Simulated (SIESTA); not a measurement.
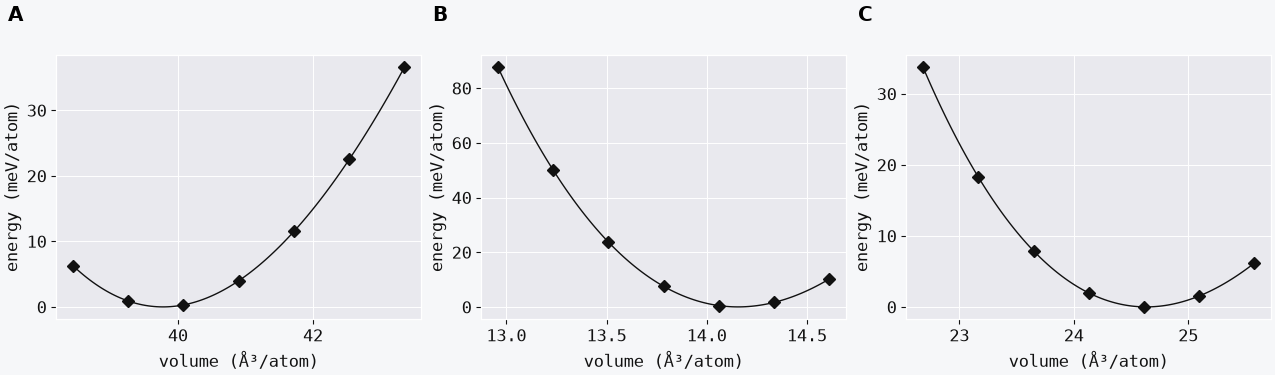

Each panel shows the energy against volume for one of these solids: Bi, I4/mcm (No. 140); GaSe, P6_3/mmc (No. 194); WO₃, Pm-3m (No. 221).

Computed with SIESTA 5.4.2: DFT in numerical atomic orbitals with pseudopotentials, no spin polarisation; energies at scaled volumes of the given cell, shape and fractions fixed, counted from the fit's minimum, third-order Birch-Murnaghan fit. Level: PBEsol.

Match the panels to the solids.

A is Bi (energy from 0.29 meV/atom to 36.55 meV/atom, V0 39.78 Å³/atom, B0 42.5 GPa); B is WO₃ (energy from 0.49 meV/atom to 87.64 meV/atom, V0 14.16 Å³/atom, B0 236 GPa); C is GaSe (energy from 0.03 meV/atom to 33.71 meV/atom, V0 24.63 Å³/atom, B0 59 GPa).

For Bi, limits of the calculation: mulliken charges of long orbitals; spin-orbit coupling left out, heavy elements; the atomic fractions, and in a volume scan the shape, are frozen while scaling, which makes layered, chain and framework solids too stiff.

For GaSe, limits of the calculation: mulliken charges of long orbitals; the atomic fractions, and in a volume scan the shape, are frozen while scaling, which makes layered, chain and framework solids too stiff.

For WO₃, limits of the calculation: mulliken charges of long orbitals; short basis over semicore shells.

Run times: 3 timed runs behind this (PBEsol equation of state; inputs of 4 to 8 atoms) took 5 to 29 min of wall time each, on one thread of Arm Neoverse V1 or Arm Neoverse V2. The hosts were shared with other jobs.
